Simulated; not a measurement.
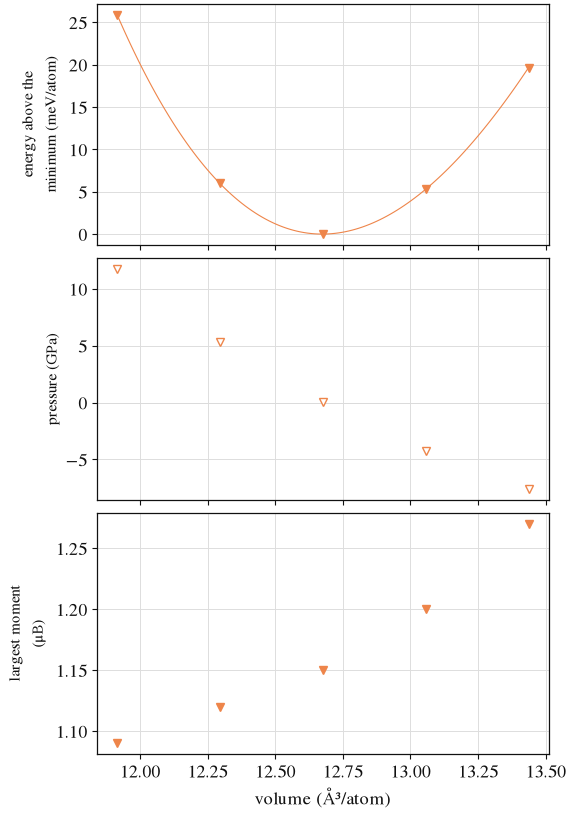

The picture above shows the energy above the minimum, pressure and largest moment against volume for FeGe, space group P2_13 (No. 198).

Starting cell:
```
CELL_PARAMETERS angstrom
4.66331 0.00000 0.00000
0.00000 4.66331 0.00000
0.00000 0.00000 4.66331
ATOMIC_POSITIONS crystal
Fe 0.13475 0.13475 0.13475
Fe 0.36525 0.86525 0.63475
Fe 0.63475 0.36525 0.86525
Fe 0.86525 0.63475 0.36525
Ge 0.84168 0.84168 0.84168
Ge 0.65832 0.15832 0.34168
Ge 0.34168 0.65832 0.15832
Ge 0.15832 0.34168 0.65832
```

How it was computed, with an electronic-structure code: third-order Birch-Murnaghan fit to density functional energies at scaled volumes of the given relaxed cell, shape and atoms relaxed at each volume (as far as symmetry leaves them free); energies count from the fitted minimum; plane waves with PAW datasets, Γ-centred k mesh. Level: PBE, collinear spin. The state reached is ferromagnetic.

wave cutoff 420 eV; k mesh 8×8×8; occupations Gaussian; smearing width 0.1 eV.

**How stiff is the solid, and where is its volume at rest?**

A third-order Birch–Murnaghan fit gives V0 = 12.67 Å³/atom, B0 = 158 GPa and B′ = 6.2.

**What does the pressure do across the range?**

It falls from 11.72 GPa at volume 11.916 Å³/atom to −7.57 GPa at 13.437 Å³/atom, and changes sign near 12.68 Å³/atom.

The computed values:

| volume (Å³/atom) | energy above the minimum (meV/atom) | pressure (GPa) | largest moment (μB) |
| --- | --- | --- | --- |
| 11.916 | 25.9 | 11.72 | 1.09 |
| 12.296 | 6.0 | 5.32 | 1.12 |
| 12.676 | 0.0 | 0.02 | 1.15 |
| 13.057 | 5.3 | −4.22 | 1.20 |
| 13.437 | 19.6 | −7.57 | 1.27 |

Wall times with 8 atoms in the input, where recorded: PBE relaxation (4 runs), 4.2 to 4.9 min each; PBE cell relaxation, 8.6 min. They ran on 2 threads of Intel Xeon at 2.5 GHz (Skylake/Cascade Lake). Launch command: `dft run input.yaml --threads 2 --pin off --max-ram 5120MiB --backend cpu --events-out ev --progress --plain --runs-dir out`. The times give a sense of scale, and aren't a controlled comparison. The hosts were shared with other jobs. The program was a development build.
